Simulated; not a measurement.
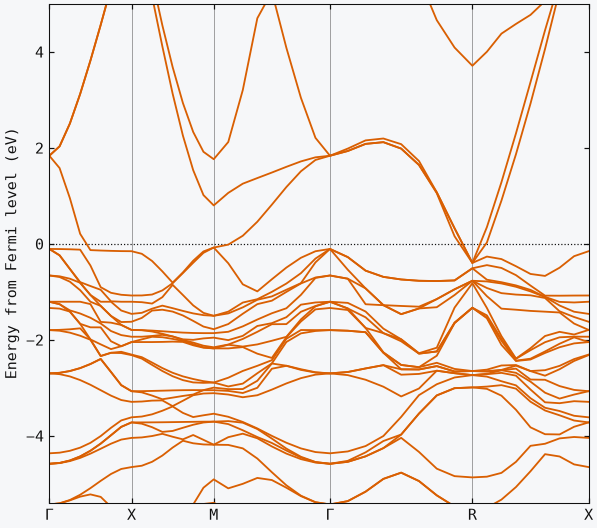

Band structure. Energies are counted from the Fermi level.

### What lattice type does the k path imply?

A simple cubic lattice: the path Γ–X–M–Γ–R–X runs through the special points of its Brillouin zone.

System: PtCu$_{3}$, space group Pm-3m (No. 221), 4 atoms in the cell; cubic a = 3.710 Å.

Computed with an electronic-structure code: LDA, all-electron LAPW, no spin polarisation, no spin-orbit coupling, 7×7×7 k mesh, Fermi-Dirac smearing of 0.05 eV.

### Metal, semiconductor or insulator?

A metal: 3 bands cross the Fermi level along this path.

Spin-orbit coupling is left out, which matters for Pt. The k mesh is thin for a metal, so its Fermi level is uncertain. The cell is at −12 GPa in this functional. Bands are joined in order of energy, so crossings between the computed points show as kinks or gaps.

Time and hardware: the LDA band structure behind this (4 atoms in its input) took 19 s on 2 threads of Arm Neoverse V2, with a peak memory of 0.42 GiB. The host was shared, so the time is rough. The program was a development build.
